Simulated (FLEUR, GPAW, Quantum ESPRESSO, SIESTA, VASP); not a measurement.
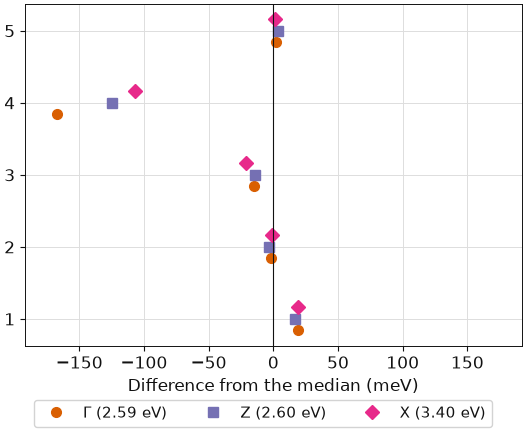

Direct gap at each named k point, for anatase TiO₂, space group I4_1/amd (No. 141), 6 atoms in the primitive cell; a = 3.784 Å, c = 9.515 Å (tetragonal axes). Five programs ran PBE (no spin polarisation, no spin-orbit coupling) on the same cell and 10×10×10 k mesh. The plot shows each result less the median of the plane-wave and all-electron runs, which the legend gives. In reduced coordinates of the cell that was run, Z is (0.5, 0.5, −0.5) and X is (0, 0, 0.5). The cell is at 6 GPa in GPAW. The smallest gap over all k points computed is less than these values: 2.15 eV in GPAW, from the valence top at (0.4, −0.4, 0) in reduced coordinates to the conduction bottom at Γ.

Q: The programs are FLEUR, GPAW, Quantum ESPRESSO, SIESTA and VASP. Which number lies farthest out, and which program is it likely to be?

A: Number 4, off by −167 meV at Γ; it is SIESTA (local basis). The numbers: 1 GPAW; 2 FLEUR; 3 VASP; 4 SIESTA; 5 Quantum ESPRESSO.

The plane-wave and all-electron programs (GPAW, FLEUR, Quantum ESPRESSO and VASP) agree within 40 meV at these points. SIESTA departs by up to −167 meV (at Γ).

```csv
program,kind,valence electrons,Γ (eV),Z (eV),X (eV)
GPAW,plane waves,48,2.609,2.614,3.416
FLEUR,all-electron,–,2.588,2.594,3.396
VASP,plane waves,48,2.575,2.583,3.376
SIESTA,local basis,48,2.423,2.473,3.290
Quantum ESPRESSO,plane waves,48,2.592,2.601,3.398
```

Settings. GPAW PAW data sets (gpaw-data 1.2.1), 800 eV cutoff, Fermi-Dirac smearing of 0.05 eV (GPAW 26.7.0). all-electron, Fermi-Dirac smearing of 0.05 eV (FLEUR). VASP PAW PBE potentials, release 64 (Ti_sv, O), 520 eV cutoff, Fermi-Dirac smearing of 0.05 eV (VASP 6.6.1). PseudoDojo 0.4 standard (PBE files), Fermi-Dirac smearing of 0.05 eV (SIESTA 5.4.2). SSSP 1.3 efficiency PBE, 748 eV cutoff, Fermi-Dirac smearing of 0.05 eV (Quantum ESPRESSO 7.5).

LDA, GGA and most meta-GGA functionals understate gaps. SIESTA: the basis of atomic orbitals isn't converged, which shifts gaps and empty levels.

Wall time with 6 atoms in the input: PBE single point in Quantum ESPRESSO, 3.1 min on 2 MPI ranks. The hosts were shared with other jobs.
